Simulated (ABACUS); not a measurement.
**ZnS: band-structure run**

- system: ZnS (2 atoms in the cell)
- method: Kohn-Sham DFT of a periodic cell, rPW86PBE, SG15 ONCV 1.2 PBE, no spin polarisation (ABACUS 3.10.1)

The structure derives from an entry of the Crystallography Open Database. It belongs to a series of runs on one base structure; here: bands on the converged density.

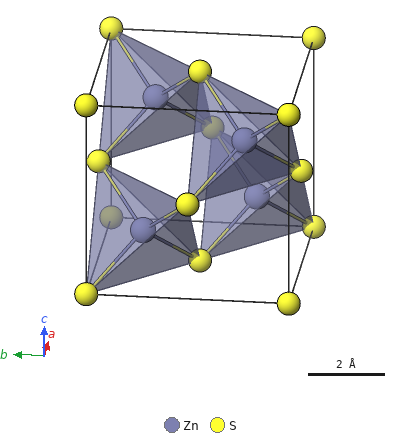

The structure as given in the input (polyhedral view of the cell 4 times as large as that of the calculation, set on its symmetry axes, seen at an oblique angle; polyhedra are completed across the faces of the cell).

### Input file
```
INPUT_PARAMETERS
suffix              ZnS
calculation         nscf
basis_type          pw
pseudo_dir          ./
symmetry            -1
dft_functional      GGA_X_RPW86+GGA_C_PBE
ecutwfc             84.0
pseudo_rcut         10
nspin               1
nbands              23
ks_solver           dav
smearing_method     fd
smearing_sigma      0.00367493
scf_thr             1e-08
scf_nmax            100
mixing_type         broyden
mixing_beta         0.7
init_chg            file
pw_diag_thr         1e-07
out_band            1
kpar                4
```

### File STRU
```
ATOMIC_SPECIES
Zn 65.3800 Zn_ONCV_PBE-1.2.upf
S 32.0600 S_ONCV_PBE-1.2.upf

LATTICE_CONSTANT
1.8897261246

LATTICE_VECTORS
0.0000000000 2.7020000000 2.7020000000
2.7020000000 0.0000000000 2.7020000000
2.7020000000 2.7020000000 0.0000000000

ATOMIC_POSITIONS
Direct

Zn
0.0
1
0.2500000000 0.2500000000 0.2500000000 1 1 1

S
0.0
1
0.0000000000 0.0000000000 0.0000000000 1 1 1
```

### File KPT
```
K_POINTS
12
Line
0.00000000 0.00000000 0.00000000 10 // G
0.50000000 0.00000000 0.50000000 10 // X
0.50000000 0.25000000 0.75000000 10 // W
0.37500000 0.37500000 0.75000000 10 // K
0.00000000 0.00000000 0.00000000 10 // G
0.50000000 0.50000000 0.50000000 10 // L
0.62500000 0.25000000 0.62500000 10 // U
0.50000000 0.25000000 0.75000000 10 // W
0.50000000 0.50000000 0.50000000 10 // L
0.37500000 0.37500000 0.75000000 1 // K
0.62500000 0.25000000 0.62500000 10 // U
0.50000000 0.00000000 0.50000000 1 // X
```

Hardware: 4 threads of Intel Xeon (Granite Rapids), 16 GiB of memory available, shared host.

Launched with:
```bash
OMP_NUM_THREADS=1 mpirun -np 4 abacus > log
```

### Log
```
ABACUS v3.10.1

               Atomic-orbital Based Ab-initio Computation at UStc

 ------------------------------------------------------------------------------------

 READING GENERAL INFORMATION
                           global_out_dir = OUT.ZnS/
                           global_in_card = INPUT
                               pseudo_dir = ./
                              orbital_dir =
                                    DSIZE = 4
                                    GSIZE = 1

 READING UNITCELL INFORMATION
                                    ntype = 2
                  lattice constant (Bohr) = 1.88973
              lattice constant (Angstrom) = 1

 READING ATOM TYPE 1
                               atom label = Zn
                      L=0, number of zeta = 1
                      L=1, number of zeta = 1
                      L=2, number of zeta = 1
             number of atom for this type = 1

 READING ATOM TYPE 2
                               atom label = S
                      L=0, number of zeta = 1
                      L=1, number of zeta = 1
                      L=2, number of zeta = 1
             number of atom for this type = 1

                        TOTAL ATOM NUMBER = 2
DIRECT COORDINATES
    atom                   x                   y                   z     mag                  vx                  vy                  vz
taud_Zn1            0.2500000000        0.2500000000        0.2500000000  0.0000        0.0000000000        0.0000000000        0.0000000000
taud_S1            0.0000000000        0.0000000000        0.0000000000  0.0000        0.0000000000        0.0000000000        0.0000000000

                          Volume (Bohr^3) = 266.246
                             Volume (A^3) = 39.4535

 Lattice vectors: (Cartesian coordinate: in unit of a_0)
                   +0              +2.702              +2.702
               +2.702                  +0              +2.702
               +2.702              +2.702                  +0
 Reciprocal vectors: (Cartesian coordinate: in unit of 2 pi/a_0)
            -0.185048           +0.185048           +0.185048
            +0.185048           -0.185048           +0.185048
            +0.185048           +0.185048           -0.185048
 The esolver type has been set to : ksdft_pw

                PAO radial cut off (Bohr) = 10

 Read in pseudopotential file is Zn_ONCV_PBE-1.2.upf
                     pseudopotential type = NC
          exchange-correlation functional = PBE
                 nonlocal core correction = 0
                        valence electrons = 20
                                     lmax = 2
                           number of zeta = 0
                     number of projectors = 6
                           L of projector = 0
                           L of projector = 0
                           L of projector = 1
                           L of projector = 1
                           L of projector = 2
                           L of projector = 2
 XC functional updated to : GGA_X_RPW86+GGA_C_PBE
          exchange-correlation functional = GGA_X_RPW86+GGA_C_PBE
                PAO radial cut off (Bohr) = 10

 Read in pseudopotential file is S_ONCV_PBE-1.2.upf
                     pseudopotential type = NC
          exchange-correlation functional = PBE
                 nonlocal core correction = 0
                        valence electrons = 6
                                     lmax = 1
                           number of zeta = 0
                     number of projectors = 4
                           L of projector = 0
                           L of projector = 0
                           L of projector = 1
                           L of projector = 1
 XC functional updated to : GGA_X_RPW86+GGA_C_PBE
          exchange-correlation functional = GGA_X_RPW86+GGA_C_PBE
     initial pseudo atomic orbital number = 0

 SETUP THE ELECTRONS NUMBER
            electron number of element Zn = 20
      total electron number of element Zn = 20
             electron number of element S = 6
       total electron number of element S = 6
            AUTOSET number of electrons:  = 26
                           occupied bands = 13
                                   NBANDS = 23
                                   NLOCAL = 18

%%%%%%%%%%%%%%%%%%%%%%%%%%%%%%%%%%%%%%%%%%%%%%%%%%%%%%%%%%%%%%%%%%%%%%%%%%%%%%%%%%%%%%%%%%%%%%%%%%%%%%%%%%
 Warning: the number of valence electrons in pseudopotential > 12 for Zn: [Ar] 3d10 4s2
 Pseudopotentials with additional electrons can yield (more) accurate outcomes, but may be less efficient.
 If you're confident that your chosen pseudopotential is appropriate, you can safely ignore this warning.
%%%%%%%%%%%%%%%%%%%%%%%%%%%%%%%%%%%%%%%%%%%%%%%%%%%%%%%%%%%%%%%%%%%%%%%%%%%%%%%%%%%%%%%%%%%%%%%%%%%%%%%%%%

 SETUP THE PLANE WAVE BASIS
 energy cutoff for charge/potential (unit:Ry) = 336
            fft grid for charge/potential = [ 45, 45, 45 ]
                        fft grid division = [ 1, 1, 1 ]
        big fft grid for charge/potential = [ 45, 45, 45 ]
                                     nbxx = 91125
                                     nrxx = 91125

 SETUP PLANE WAVES FOR CHARGE/POTENTIAL
                    number of plane waves = 27581
                         number of sticks = 1201

 PARALLEL PW FOR CHARGE/POTENTIAL
     PROC   COLUMNS(POT)             PW
        1           1201          27581
 --------------- sum -------------------
        1           1201          27581
                            number of |g| = 298
                                  max |g| = 30.2706
                                  min |g| = 0

----------- Double Check Mixing Parameters Begin ------------
mixing_type: broyden
mixing_beta: 0.7
mixing_gg0: 1
mixing_gg0_min: 0.1
mixing_ndim: 8
----------- Double Check Mixing Parameters End ------------

 SETUP K-POINTS
                                    nspin = 1
                                   nkstot = 102
K-POINTS DIRECT COORDINATES
 KPOINTS    DIRECT_X    DIRECT_Y    DIRECT_Z  WEIGHT
       1  0.00000000  0.00000000  0.00000000  1.0000
       2  0.05000000  0.00000000  0.05000000  1.0000
       3  0.10000000  0.00000000  0.10000000  1.0000
       4  0.15000000  0.00000000  0.15000000  1.0000
       5  0.20000000  0.00000000  0.20000000  1.0000
       6  0.25000000  0.00000000  0.25000000  1.0000
       7  0.30000000  0.00000000  0.30000000  1.0000
       8  0.35000000  0.00000000  0.35000000  1.0000
       9  0.40000000  0.00000000  0.40000000  1.0000
      10  0.45000000  0.00000000  0.45000000  1.0000
      11  0.50000000  0.00000000  0.50000000  1.0000
      12  0.50000000  0.02500000  0.52500000  1.0000
      13  0.50000000  0.05000000  0.55000000  1.0000
      14  0.50000000  0.07500000  0.57500000  1.0000
      15  0.50000000  0.10000000  0.60000000  1.0000
      16  0.50000000  0.12500000  0.62500000  1.0000
      17  0.50000000  0.15000000  0.65000000  1.0000
      18  0.50000000  0.17500000  0.67500000  1.0000
      19  0.50000000  0.20000000  0.70000000  1.0000
      20  0.50000000  0.22500000  0.72500000  1.0000
      21  0.50000000  0.25000000  0.75000000  1.0000
      22  0.48750000  0.26250000  0.75000000  1.0000
      23  0.47500000  0.27500000  0.75000000  1.0000
      24  0.46250000  0.28750000  0.75000000  1.0000
      25  0.45000000  0.30000000  0.75000000  1.0000
      26  0.43750000  0.31250000  0.75000000  1.0000
      27  0.42500000  0.32500000  0.75000000  1.0000
      28  0.41250000  0.33750000  0.75000000  1.0000
      29  0.40000000  0.35000000  0.75000000  1.0000
      30  0.38750000  0.36250000  0.75000000  1.0000
[... 72 further k points ...]

           k-point number in this process = 26
       minimum distributed K point number = 25

[... K-POINTS CARTESIAN COORDINATES: 26 rows ...]

[... K-POINTS DIRECT COORDINATES: 26 rows ...]

 SETUP PLANE WAVES FOR WAVE FUNCTIONS
     energy cutoff for wavefunc (unit:Ry) = 84
              fft grid for wave functions = [ 45, 45, 45 ]
                    number of plane waves = 4285
                         number of sticks = 349

 PARALLEL PW FOR WAVE FUNCTIONS
     PROC   COLUMNS(POT)             PW
        1            349           4285
 --------------- sum -------------------
        1            349           4285

 SETUP NONLOCAL PSEUDOPOTENTIALS IN PLANE WAVE BASIS
 Zn non-local projectors:
 projector 1 L=0
 projector 2 L=0
 projector 3 L=1
 projector 4 L=1
 projector 5 L=2
 projector 6 L=2
 S non-local projectors:
 projector 1 L=0
 projector 2 L=0
 projector 3 L=1
 projector 4 L=1
      TOTAL NUMBER OF NONLOCAL PROJECTORS = 26

 Init Non-Local PseudoPotential table :
 Init Non-Local-Pseudopotential done.

                                     npwx = 3495

 -------------------------------------------
 NONSELF-CONSISTENT
 -------------------------------------------
                                 init_chg = file
 try to read charge from file
 Read in the charge density: OUT.ZnS//ZnS-CHARGE-DENSITY.restart

 PW ALGORITHM --------------- ION=   1  ELEC=   1--------------------------------
 k(1/102) Iter steps (avg)=13 threshold=1e-07
 k(2/102) Iter steps (avg)=13 threshold=1e-07
 k(3/102) Iter steps (avg)=13 threshold=1e-07
 k(4/102) Iter steps (avg)=13 threshold=1e-07
 k(5/102) Iter steps (avg)=14 threshold=1e-07
 k(6/102) Iter steps (avg)=15 threshold=1e-07
 k(7/102) Iter steps (avg)=15 threshold=1e-07
 k(8/102) Iter steps (avg)=16 threshold=1e-07
 k(9/102) Iter steps (avg)=16 threshold=1e-07
 k(10/102) Iter steps (avg)=16 threshold=1e-07
 k(11/102) Iter steps (avg)=17 threshold=1e-07
 k(12/102) Iter steps (avg)=17 threshold=1e-07
 k(13/102) Iter steps (avg)=16 threshold=1e-07
 k(14/102) Iter steps (avg)=17 threshold=1e-07
 k(15/102) Iter steps (avg)=16 threshold=1e-07
 k(16/102) Iter steps (avg)=15 threshold=1e-07
 k(17/102) Iter steps (avg)=15 threshold=1e-07
 k(18/102) Iter steps (avg)=18 threshold=1e-07
 k(19/102) Iter steps (avg)=18 threshold=1e-07
 k(20/102) Iter steps (avg)=20 threshold=1e-07
 k(21/102) Iter steps (avg)=21 threshold=1e-07
 k(22/102) Iter steps (avg)=18 threshold=1e-07
 k(23/102) Iter steps (avg)=18 threshold=1e-07
 k(24/102) Iter steps (avg)=18 threshold=1e-07
 k(25/102) Iter steps (avg)=20 threshold=1e-07
 k(26/102) Iter steps (avg)=16 threshold=1e-07
[... levels at 26 k points of this process ...]

 Density error is 0.00000000000
                          Error Threshold = 1.00000000000e-07
----------------------------------------------------------
     Energy           Rydberg                 eV
----------------------------------------------------------
 E_KohnSham     -421.3155364916      -5732.2919522124
 E_KS(sigma->0) -421.3155364916      -5732.2919522123
 E_Harris       -421.3155364916      -5732.2919522124
 E_band         -46.3077813100       -630.0496875539
 E_one_elec     -338.1033443173      -4600.1319955706
 E_Hartree      172.8055007982       2351.1394565987
 E_xc           -41.4223801681       -563.5803950082
 E_Ewald        -214.5953128044      -2919.7190182320
 E_entropy(-TS) -0.0000000000        -0.0000000003
 E_descf        0.0000000000         0.0000000000
 E_exx          0.0000000000         0.0000000000
 E_Fermi        0.6289246209         8.5569584569
----------------------------------------------------------

 charge density convergence is achieved
 final etot is -5732.2919522 eV
 EFERMI = 8.5569584569 eV

 STATE ENERGY(eV) AND OCCUPATIONS    NSPIN == 1
 1/26 kpoint (Cartesian) = 0.0000 0.0000 0.0000 (3479 pws)
       1       -117.430      0.0196078
       2       -71.6417      0.0196078
       3       -71.6417      0.0196078
       4       -71.6417      0.0196078
       5       -5.65838      0.0196078
       6        1.08185      0.0196078
       7        1.08185      0.0196078
       8        1.08185      0.0196078
       9        1.56311      0.0196078
      10        1.56311      0.0196078
      11        7.47985      0.0196078
      12        7.47985      0.0196078
      13        7.47985      0.0196078
      14        9.52383    7.84022e-11
      15        13.9421    3.29634e-49
      16        13.9421    3.29634e-49
      17        13.9421    3.29634e-49
      18        19.3146        0.00000
      19        19.3400        0.00000
      20        19.3400        0.00000
      21        22.1054        0.00000
      22        22.1054        0.00000
      23        22.1054        0.00000

 2/26 kpoint (Cartesian) = 0.0000 0.018505 0.0000 (3487 pws)
       1       -117.430      0.0196078
       2       -71.6417      0.0196078
       3       -71.6417      0.0196078
       4       -71.6417      0.0196078
       5       -5.63308      0.0196078
       6        1.07872      0.0196078
       7        1.08810      0.0196078
       8        1.08810      0.0196078
       9        1.56035      0.0196078
      10        1.56489      0.0196078
      11        7.23060      0.0196078
      12        7.40897      0.0196078
      13        7.40897      0.0196078
      14        9.79592    3.39550e-13
      15        13.8022    5.40998e-48
      16        14.0473    4.01528e-50
      17        14.0473    4.01528e-50
      18        18.9397        0.00000
      19        19.3717        0.00000
      20        19.5500        0.00000
      21        22.2015        0.00000
      22        22.2015        0.00000
      23        22.2957        0.00000

 3/26 kpoint (Cartesian) = 0.0000 0.037010 0.0000 (3491 pws)
       1       -117.430      0.0196078
       2       -71.6417      0.0196078
       3       -71.6417      0.0196078
       4       -71.6417      0.0196078
       5       -5.55864      0.0196078
       6        1.07020      0.0196078
       7        1.10667      0.0196078
       8        1.10667      0.0196078
       9        1.55258      0.0196078
      10        1.57005      0.0196078
      11        6.69846      0.0196078
      12        7.21240      0.0196078
      13        7.21240      0.0196078
      14        10.3848    2.60597e-18
      15        13.4459    6.72585e-45
      16        14.3478    9.85810e-53
      17        14.3478    9.85810e-53
      18        18.1078    2.16403e-85
      19        19.4662        0.00000
      20        20.1888        0.00000
      21        22.4878        0.00000
      22        22.4878        0.00000
      23        22.6492        0.00000

 4/26 kpoint (Cartesian) = 0.0000 0.055514 0.0000 (3475 pws)
       1       -117.430      0.0196078
       2       -71.6417      0.0196078
       3       -71.6417      0.0196078
       4       -71.6417      0.0196078
       5       -5.43950      0.0196078
       6        1.05885      0.0196078
       7        1.13688      0.0196078
       8        1.13688      0.0196078
       9        1.54159      0.0196078
      10        1.57810      0.0196078
      11        6.09352      0.0196078
      12        6.92843      0.0196078
      13        6.92843      0.0196078
      14        11.0403    5.27912e-24
      15        12.9891    6.23640e-41
      16        14.8074    1.00369e-56
      17        14.8074    1.00369e-56
      18        17.2644    4.57892e-78
      19        19.6213        0.00000
      20        21.1033        0.00000
      21        22.9576        0.00000
      22        22.9576        0.00000
      23        23.0502        0.00000

 5/26 kpoint (Cartesian) = 0.0000 0.074019 0.0000 (3495 pws)
       1       -117.430      0.0196078
       2       -71.6417      0.0196078
       3       -71.6417      0.0196078
       4       -71.6417      0.0196078
       5       -5.28339      0.0196078
       6        1.04839      0.0196078
       7        1.17737      0.0196078
       8        1.17737      0.0196078
       9        1.53076      0.0196078
      10        1.58822      0.0196078
      11        5.48416      0.0196078
      12        6.59979      0.0196078
      13        6.59979      0.0196078
      14        11.6130    5.59842e-29
      15        12.5173    7.81737e-37
      16        15.3871    9.25142e-62
      17        15.3871    9.25141e-62
      18        16.6358    1.32002e-72
      19        19.8318        0.00000
      20        22.1760        0.00000
      21        23.5420        0.00000
      22        23.5934        0.00000
      23        23.5934        0.00000

 6/26 kpoint (Cartesian) = 0.0000 0.092524 0.0000 (3479 pws)
       1       -117.430      0.0196078
       2       -71.6417      0.0196078
       3       -71.6417      0.0196078
       4       -71.6417      0.0196078
       5       -5.10170      0.0196078
       6        1.04286      0.0196078
       7        1.22589      0.0196078
       8        1.22589      0.0196078
       9        1.52593      0.0196078
      10        1.59946      0.0196078
      11        4.89299      0.0196078
      12        6.26338      0.0196078
      13        6.26338      0.0196078
      14        11.9619    5.21943e-32
      15        12.0808    4.84331e-33
      16        16.0557    1.44150e-67
      17        16.0557    1.44150e-67
      18        16.3867    1.92561e-70
      19        20.0899        0.00000
      20        23.2638        0.00000
      21        24.2079        0.00000
      22        24.3368        0.00000
      23        24.3368        0.00000

[... levels at 20 further k points ...]

 --------------------------------------------
 !FINAL_ETOT_IS -5732.291952212389 eV
 --------------------------------------------

 Output bands in file: OUT.ZnS/BANDS_1.dat
```

### Standard output
```
ABACUS v3.10.1

               Atomic-orbital Based Ab-initio Computation at UStc

 dft_functional readin is: GGA_X_RPW86+GGA_C_PBE
 dft_functional in pseudopot file is: PBE
 Please make sure this is what you need
 dft_functional readin is: GGA_X_RPW86+GGA_C_PBE
 dft_functional in pseudopot file is: PBE
 Please make sure this is what you need

%%%%%%%%%%%%%%%%%%%%%%%%%%%%%%%%%%%%%%%%%%%%%%%%%%%%%%%%%%%%%%%%%%%%%%%%%%%%%%%%%%%%%%%%%%%%%%%%%%%%%%%%%
 Warning: the number of valence electrons in pseudopotential > 12 for Zn: [Ar] 3d10 4s2
 Pseudopotentials with additional electrons can yield (more) accurate outcomes, but may be less efficient.
 If you're confident that your chosen pseudopotential is appropriate, you can safely ignore this warning.
%%%%%%%%%%%%%%%%%%%%%%%%%%%%%%%%%%%%%%%%%%%%%%%%%%%%%%%%%%%%%%%%%%%%%%%%%%%%%%%%%%%%%%%%%%%%%%%%%%%%%%%%%

 UNIFORM GRID DIM        : 45 * 45 * 45
 UNIFORM GRID DIM(BIG)   : 45 * 45 * 45
func,idGGA_X_RPW86 144
func,idGGA_C_PBE 130
 ---------------------------------------------------------
 ---------------------------------------------------------
 SPIN    KPOINTS         PROCESSORS  THREADS
 1       102             4           4
 ---------------------------------------------------------
 Use plane wave basis
 ---------------------------------------------------------
 ELEMENT NATOM       XC
 Zn      1
 S       1
 ---------------------------------------------------------
 Initial plane wave basis and FFT box
 ---------------------------------------------------------
 -------------------------------------------
 NONSELF-CONSISTENT :
 -------------------------------------------
 START CHARGE      : file
 ITER       ETOT/eV          EDIFF/eV         DRHO     TIME/s
 DA1     -5.73229195e+03   0.00000000e+00   0.0000e+00  12.20
```

### Summary

- outcome: converged
- space group (tolerance 0.01 Å): F-43m (216)
- electrons treated: 26
- Fermi energy of the self-consistent step: 8.505 eV
- gap on the band path: 2.04 eV
- wall time: 13 s (CPU time 50 s)
- peak memory: 0.44 GiB
